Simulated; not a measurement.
# Two runs on TlBr

System: TlBr (2 atoms in the cell).
Method of run 1: DFT, r2SCAN, PAW with the program's default frozen-core files, scalar-relativistic; relaxation of cell and atoms, no spin polarisation.

The structure derives from an entry of the Crystallography Open Database. Text and figures count atoms from 1; the logs count them from 0 in places.

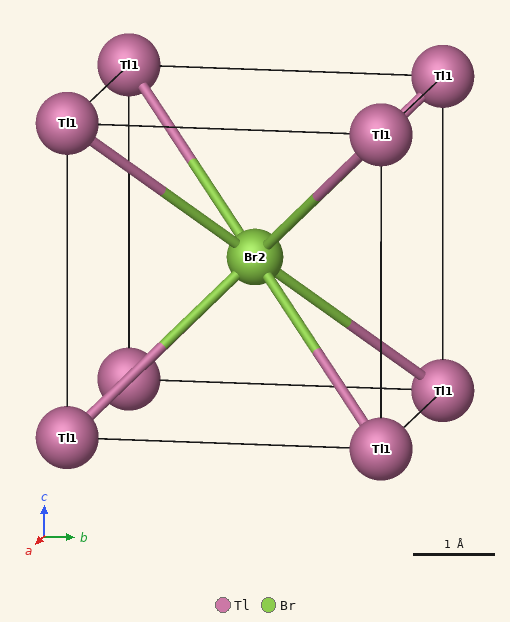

Figure 1. The structure as given in the input (ball-and-stick view of the cell of the calculation, seen slightly off an axis; atoms are numbered from 1 in the order of the input). An atom can appear more than once, as a periodic image.

**Input, run 1**
```yaml
crystal:
  lattice:
    - [3.98, 0.0, 0.0]
    - [0.0, 3.98, 0.0]
    - [0.0, 0.0, 3.98]
  atoms:
    - { symbol: Tl, position: [0.0, 0.0, 0.0] }
    - { symbol: Br, position: [0.5, 0.5, 0.5] }
kpoints:
  mp_grid: { grid: [12, 12, 12] }
scf:
  occupations: { method: fermi_dirac, width: 0.08 }
hamiltonian:
  xc: r2scan
  pseudopotentials: { kind: paw }
relax:
  f_tol: 0.002
  max_steps: 80
  cell: {}
output:
  forces: true
  stress: true
```

Launched with:
```bash
dft run input.yaml --threads 1 --pin off --max-ram 2560MiB --backend cpu --events-out ev --progress --plain --runs-dir out
```

Hardware: 1 thread of Arm Neoverse V2, 24 GiB of memory available, shared host.

**Output, shortened to warnings, some set-up lines, iterations and results (run 1)**
```
Basis set: ecut = 500 eV, 1575 PW (Γ), exchange–correlation on 120×120×120 points (64 copies of the dense FFT grid, shifted against one another)
Symmetry: 48 space group operations
k-points: 84 of 1728
Initial density: superposition of atomic densities (neutral atoms: chi_scale 0, normalization atom), corrected by the library's trained network
[...]
SCF iter   1: F=—  HF=-14253.390835 eV  |F-HF|=—  |Δ(HF+E_count)|=         —  Δρ=5.90e-3  dr2=2.16e-2  dr2_τ=3.90e-3  ethr=1.77e-3  ⟨swp⟩=6.2  Hψ=6968  notcnv=0
SCF iter   2: F=—  HF=-14253.385719 eV  |F-HF|=—  |Δ(HF+E_count)|=   5.12e-3  Δρ=1.95e-3  dr2=2.59e-3  dr2_τ=3.31e-4  ethr=1.08e-4  ⟨swp⟩=2.0  Hψ=2880  notcnv=0
SCF iter   3: F=—  HF=-14253.385289 eV  |F-HF|=—  |Δ(HF+E_count)|=   4.30e-4  Δρ=4.09e-4  dr2=1.45e-4  dr2_τ=4.99e-6  ethr=1.30e-5  ⟨swp⟩=2.0  Hψ=1599  notcnv=0
SCF iter   4: F=—  HF=-14253.385331 eV  |F-HF|=—  |Δ(HF+E_count)|=   4.24e-5  Δρ=1.30e-4  dr2=1.20e-5  dr2_τ=5.01e-7  ethr=7.23e-7  ⟨swp⟩=2.3  Hψ=2016  notcnv=0
SCF iter   5: F=—  HF=-14253.385323 eV  |F-HF|=—  |Δ(HF+E_count)|=   8.50e-6  Δρ=2.51e-5  dr2=3.67e-7  dr2_τ=7.97e-8  ethr=6.00e-8  ⟨swp⟩=2.0  Hψ=2013  notcnv=0
[... 17 lines ...]
SCF iter   2: F=—  HF=-14253.386099 eV  |F-HF|=—  |Δ(HF+E_count)|=   5.19e-7  Δρ=6.28e-6  dr2=1.65e-9  dr2_τ=9.02e-9  ethr=2.63e-11  ⟨swp⟩=4.4  Hψ=3506  notcnv=0
SCF iter   3: F=—  HF=-14253.386099 eV  |F-HF|=—  |Δ(HF+E_count)|=   9.06e-8  Δρ=5.44e-7  dr2=7.44e-11  dr2_τ=1.48e-10  ethr=8.26e-12  ⟨swp⟩=2.0  Hψ=2016  notcnv=0
SCF iter   4: F=-14253.386099 eV  HF=-14253.386099 eV  |F-HF|=2.55e-11  |Δ(HF+E_count)|=  2.84e-10  Δρ=2.04e-7  dr2=1.21e-11  dr2_τ=4.11e-12  ethr=1.00e-12  ⟨swp⟩=6.0  …
SCF 4 converged in 4 iterations: F = -14253.386099 eV  dr2 = 1.21e-11
relax step   4: F+E_penalty+E_count = -14253.38609944 eV  Δ(F+E_penalty+E_count) = -6.536e-5 eV  max|allowed force component| = 4.930e-31 eV/Å  Δτ_max = 0.0000 Å  P = +0.004 …
basis re-selected at this cell: Δ(F+E_penalty+E_count) = -6.536e-5 eV, ΔP = +0.001 GPa vs the last step (what re-selecting the basis moved, of the pressure what is left beyond the Pulay correction that the steps carried, after the strain that the cell walked since its last selection, with what the …
SCF converged after 4 iterations
Free energy (F): -14253.386099 eV
Harris-Foulkes:  -14253.386099 eV  (|F-HF|=2.55e-11)
Internal energy: -14253.386099 eV  (E = F + TS)
E sigma→0 (E₀):  -14253.386099 eV
Entropy (-TS):   -0.000000 eV (-0.000 meV/atom)
Fermi energy:    5.898547 eV
--- Per-component energies (eV) ---
  E_band       = -55.243577
  E_kinetic    = 466.048374
  E_local      = -1233.878371  (includes V_loc(G=0)·N_el)
  E_nonlocal   = 388.040630
  E_hartree    = 432.389708
  E_xc         = -470.182932
  E_vxc        = -271.906161  (∫ρ·V_xc dr)
  E_paw        = -12459.421882  (= ΣΔE_a)
  E_vpaw       = -286.153730  (= ΣTr[D̂ρ^β])
  E_aug_tail   = 0.000016  (compensation charges beyond the density's cutoff)
  E_vtau       = 17.826259  (kinetic-family band-sum trace: ∫τ·v_τ [+ j·A + Jᵃ·Aᵃ] dr)
  E_ewald      = -1377.263209
  E_core_change = 0.881567  (= ΣΔE_core)
  E_smearing   = -0.000000  (= −TS)
  E_closure    = -0.000000  (closes the sum)
  Σ components = -14253.386099   (vs F -14253.386099, Δ=0.00e0)
--- Forces (eV/Å), atoms counted from 1 ---
  atom   1  Tl    -0.00000000    -0.00000000    -0.00000000
  atom   2  Br     0.00000000     0.00000000     0.00000000
  max |Σ_I F_I| component: 6.57e-31 eV/Å
--- Stress (GPa, compression-positive) ---
        0.003545      -0.000000       0.000000
       -0.000000       0.003545      -0.000000
        0.000000      -0.000000       0.003545
  P = ⅓ Tr σ = 0.0035 GPa (0.035 kbar)
--- Relaxed structure (3 steps of the walk, 3 accepted, 1 SCFs on fresh bases) ---
  F+E_penalty+E_count = -14253.38609944 eV   max|allowed force component| = 4.930e-31 eV/Å   (the final SCF, on the basis selected at the relaxed cell)
  cell:  # Å, volume = 63.8291 Å³
    - [3.9964354452287867, 3.8518598887744713e-34, -1.2839532962581572e-34]
    - [1.9259299443872356e-34, 3.9964354452287867, 4.012354050806741e-35]
    - [-1.2839532962581572e-34, 4.012354050806741e-35, 3.9964354452287867]
  atoms:
[...]
```

The input of run 2 differs as follows (lines with − go, lines with + come):
```diff
-  mp_grid: { grid: [12, 12, 12] }
+  mp_grid: { grid: [4, 4, 4] }
-  occupations: { method: fermi_dirac, width: 0.08 }
+  occupations: { method: fixed }
+  convergence: { dr2_threshold: 1.0e-09 }
```

What does this change do to the results?

The free energy of run 2 is 4.4 meV per atom higher, the joint effect of these numerical settings. The volume per atom goes from 31.91 to 32.03 Å³. The SCF takes 22 iterations over all geometry steps against 19. The irreducible k-points go from 84 to 10. On the same kind of shared host run 2 took about 0.23 times as long.

**Output, shortened to warnings, some set-up lines, iterations and results (run 2)**
```
Warning: relax.cell: scf.convergence.dr2_threshold = 1e-9 eV is looser than the 2e-10 eV advised for a relaxation that steers and ends on the stress (1e-10 eV for each atom of the cell: 2). What an SCF threshold leaves in a stress goes as its square root, and in the free energy as the threshold itself, and one threshold admits the most on a small cell: of the crystals measured, under no hybrid …
Basis set: ecut = 500 eV, 1575 PW (Γ), exchange–correlation on 120×120×120 points (64 copies of the dense FFT grid, shifted against one another)
Symmetry: 48 space group operations
k-points: 10 of 64
Initial density: superposition of atomic densities (neutral atoms: chi_scale 0, normalization atom), corrected by the library's trained network
[...]
SCF iter   1: F=—  HF=-14253.382037 eV  |F-HF|=—  |Δ(HF+E_count)|=         —  Δρ=5.99e-3  dr2=2.34e-2  dr2_τ=4.07e-3  ethr=1.77e-3  ⟨swp⟩=5.0  Hψ=685  notcnv=0  defer=15
SCF iter   2: F=—  HF=-14253.376417 eV  |F-HF|=—  |Δ(HF+E_count)|=   5.62e-3  Δρ=2.00e-3  dr2=2.80e-3  dr2_τ=3.35e-4  ethr=1.17e-4  ⟨swp⟩=2.4  Hψ=331  notcnv=0  defer=17
SCF iter   3: F=—  HF=-14253.375985 eV  |F-HF|=—  |Δ(HF+E_count)|=   4.32e-4  Δρ=4.34e-4  dr2=1.69e-4  dr2_τ=3.69e-6  ethr=1.40e-5  ⟨swp⟩=2.0  Hψ=252  notcnv=0  defer=17
SCF iter   4: F=—  HF=-14253.376030 eV  |F-HF|=—  |Δ(HF+E_count)|=   4.51e-5  Δρ=1.50e-4  dr2=1.90e-5  dr2_τ=1.52e-6  ethr=8.45e-7  ⟨swp⟩=2.3  Hψ=245  notcnv=0  defer=17
SCF iter   5: F=—  HF=-14253.376025 eV  |F-HF|=—  |Δ(HF+E_count)|=   5.18e-6  Δρ=4.89e-5  dr2=1.61e-6  dr2_τ=6.47e-8  ethr=9.50e-8  ⟨swp⟩=2.1  Hψ=204  notcnv=0  defer=4
[... 20 lines ...]
SCF iter   1: F=—  HF=-14253.377351 eV  |F-HF|=—  |Δ(HF+E_count)|=         —  Δρ=1.45e-5  dr2=7.20e-9  dr2_τ=5.88e-8  ethr=7.67e-7  ⟨swp⟩=3.0  Hψ=1100  notcnv=0  defer=17
SCF iter   2: F=—  HF=-14253.377360 eV  |F-HF|=—  |Δ(HF+E_count)|=   8.67e-6  Δρ=7.44e-6  dr2=1.89e-9  dr2_τ=1.27e-8  ethr=3.60e-11  ⟨swp⟩=3.7  Hψ=363  notcnv=0  defer=17
SCF iter   3: F=-14253.377360 eV  HF=-14253.377360 eV  |F-HF|=4.66e-10  |Δ(HF+E_count)|=   9.97e-8  Δρ=5.87e-7  dr2=4.99e-11  dr2_τ=1.14e-10  ethr=5.00e-12  ⟨swp⟩=5.0  Hψ=561 …
SCF 4 converged in 3 iterations: F = -14253.377360 eV  dr2 = 4.99e-11
relax step   4: F+E_penalty+E_count = -14253.37735997 eV  Δ(F+E_penalty+E_count) = -9.917e-5 eV  max|allowed force component| = 9.861e-32 eV/Å  Δτ_max = 0.0000 Å  P = +0.006 …
basis re-selected at this cell: Δ(F+E_penalty+E_count) = -9.917e-5 eV, ΔP = +0.001 GPa vs the last step (what re-selecting the basis moved, of the pressure what is left beyond the Pulay correction that the steps carried, after the strain that the cell walked since its last selection, with what the …
SCF converged after 3 iterations
Free energy (F): -14253.377360 eV
Harris-Foulkes:  -14253.377360 eV  (|F-HF|=4.66e-10)
Internal energy: -14253.377360 eV  (E = F + TS)
E sigma→0 (E₀):  -14253.377360 eV
Fermi energy:    4.639276 eV
--- Per-component energies (eV) ---
  E_band       = -55.975179
  E_kinetic    = 466.059957
  E_local      = -1236.520523  (includes V_loc(G=0)·N_el)
  E_nonlocal   = 388.039405
  E_hartree    = 433.331014
  E_xc         = -470.196643
  E_vxc        = -271.929151  (∫ρ·V_xc dr)
  E_paw        = -12459.399348  (= ΣΔE_a)
  E_vpaw       = -286.121507  (= ΣTr[D̂ρ^β])
  E_aug_tail   = 0.000017  (compensation charges beyond the density's cutoff)
  E_vtau       = 17.834725  (kinetic-family band-sum trace: ∫τ·v_τ [+ j·A + Jᵃ·Aᵃ] dr)
  E_ewald      = -1375.572805
  E_core_change = 0.881567  (= ΣΔE_core)
  E_smearing   = -0.000000  (= −TS)
  E_closure    = -0.000000  (closes the sum)
  Σ components = -14253.377360   (vs F -14253.377360, Δ=0.00e0)
--- Forces (eV/Å), atoms counted from 1 ---
  atom   1  Tl     0.00000000     0.00000000    -0.00000000
  atom   2  Br     0.00000000     0.00000000     0.00000000
  max |Σ_I F_I| component: 4.60e-31 eV/Å
--- Stress (GPa, compression-positive) ---
        0.005764       0.000000      -0.000000
        0.000000       0.005764      -0.000000
       -0.000000      -0.000000       0.005764
  P = ⅓ Tr σ = 0.0058 GPa (0.058 kbar)
--- Relaxed structure (3 steps of the walk, 3 accepted, 1 SCFs on fresh bases) ---
  F+E_penalty+E_count = -14253.37735997 eV   max|allowed force component| = 9.861e-32 eV/Å   (the final SCF, on the basis selected at the relaxed cell)
  cell:  # Å, volume = 64.0647 Å³
    - [4.001346556215712, 3.41050094318573e-35, 9.629649721936178e-35]
    - [2.908956686834887e-34, 4.001346556215712, 0.0]
    - [-1.6049416203226964e-34, 0.0, 4.001346556215712]
  atoms:
    - { symbol: Tl, position: [1.2097549901900536e-35, -7.560968688706172e-36, 1.0081291584831536e-36] }
    - { symbol: Br, position: [0.5, 0.5, 0.5] }
```

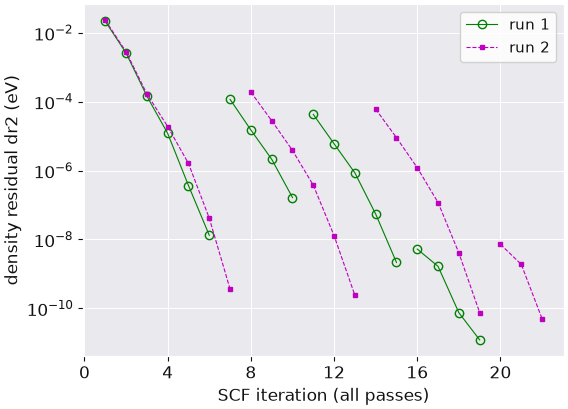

Figure 2. Convergence of the two runs: density residual dr2 against the SCF iteration. A break in a curve parts two SCF passes. Run 1 takes 19 iterations in all, and run 2 takes 22.

**The two runs side by side**

| quantity | run 1 | run 2 |
| --- | --- | --- |
| outcome | converged | converged |
| free energy per atom (eV) | −7126.6930 | −7126.6887 |
| pressure (GPa) | 0.00 | 0.01 |
| volume per atom (Å³) | 31.91 | 32.03 |
| largest force (eV/Å) | 0.000 | 0.000 |
| SCF iterations | 19 | 22 |
| irreducible k-points | 84 | 10 |
| wall time (shared host) | 25 s | 5.8 s |

For both runs: Spin–orbit coupling is left out, which matters for Tl. For run 2: These settings are looser than, or depart from, a standard set-up, so the numbers are not reference values for this system. Warnings: the SCF threshold is looser than advised for the printed stress.
